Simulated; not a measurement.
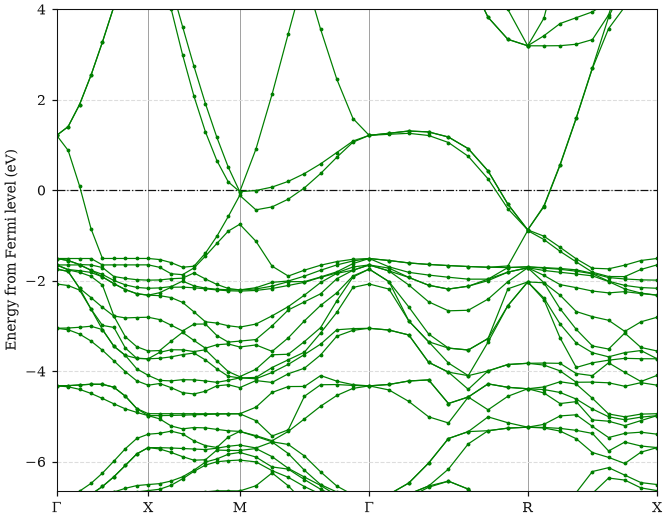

Band structure. Energies are counted from the Fermi level.

Q: Which of these calculations gave it?
A. EuFe₂As₂, space group Fmmm (No. 69), 5 atoms in the primitive cell (a = 6.64 Å, b = 6.63 Å, c = 3.91 Å, α = 73.03°, β = 72.70°, γ = 34.27°); LDA+SOC
B. Au₃Cu, space group Pm-3m, 4 atoms in the cell (cubic a = 3.980 Å); r2SCAN
C. SiO₂, space group P6_422, 9 atoms in the cell (a = 5.061 Å, c = 5.541 Å (hexagonal axes)); LDA

A: B. A metal: 3 bands cross the Fermi level along this path. A simple cubic lattice: the path Γ–X–M–Γ–R–X runs through the special points of its Brillouin zone.

Computed with an electronic-structure code: r2SCAN, all-electron LAPW, no spin polarisation, no spin-orbit coupling, 7×7×7 k mesh, Fermi-Dirac smearing of 0.05 eV.

Spin-orbit coupling is left out, which matters for Au. The cell is at 3 GPa in this functional. Bands are joined in order of energy, so crossings between the computed points show as kinks or gaps.

Timing: 3 timed runs behind this (inputs of 4 to 9 atoms) took 13 s to 1.9 min of wall time each, on 2 to 4 threads of AMD EPYC 9R45 (Zen 5) or Arm Neoverse V2. The hosts were shared, and the program was a development build.
